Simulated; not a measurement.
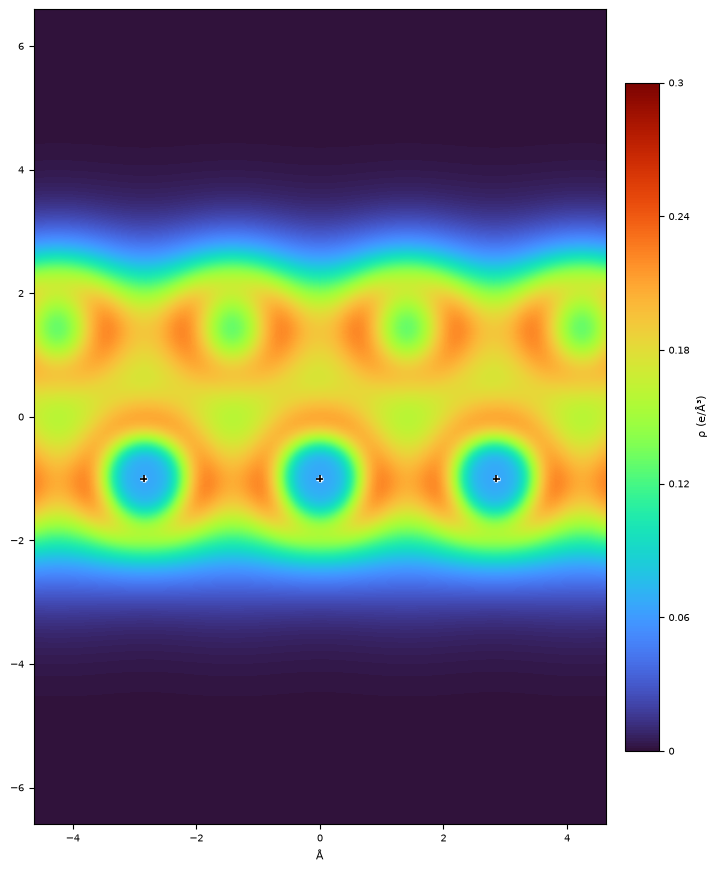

The valence charge density (pseudo) on a plane through atoms (crosses mark nuclei in the plane).

Computed with DFT PBE, scalar-relativistic, plane waves, PAW.

Candidates:
A. Al9O (slab), a = 2.85 Å, b = 9.81 Å, c = 20.29 Å, α = 90.00°, β = 90.00°, γ = 98.37°. Relaxed with some atoms or directions held in place (force components of up to 1.1 eV/Å remain); computed without spin polarisation.
B. Ni, a = 3.21 Å, b = 3.47 Å, c = 3.87 Å, α = 90.00°, β = 90.00°, γ = 90.00°. Space group Fmmm; changed on purpose from its base cell (strain +e along x and -e along y -0.0367, strain +e along z and -e/2 along x and y +0.1000); computed pressure about 4 GPa in this cell; spin-polarised.
C. Al (slab), a = 2.85 Å, b = 9.81 Å, c = 20.29 Å, α = 90.00°, β = 90.00°, γ = 98.37°. Computed without spin polarisation.

Which candidate gave the map?

Candidate C: Al on the (010) plane of the calculation cell, a cut from vacuum to vacuum, which holds Al. Al–Al (2.85 Å): the density is about 0.21 e/Å³ at the midpoint. Al–Al (2.85 Å): the density is about 0.21 e/Å³ at the midpoint.

Wall time of the runs: PBE single point (2 runs), 11 to 32 s each; PBE relaxation (10 atoms), 43 s. They ran on one thread of Intel Xeon 6975P-C (Granite Rapids). This isn't a like-for-like benchmark. The hosts were shared with other jobs. The program was a development build.
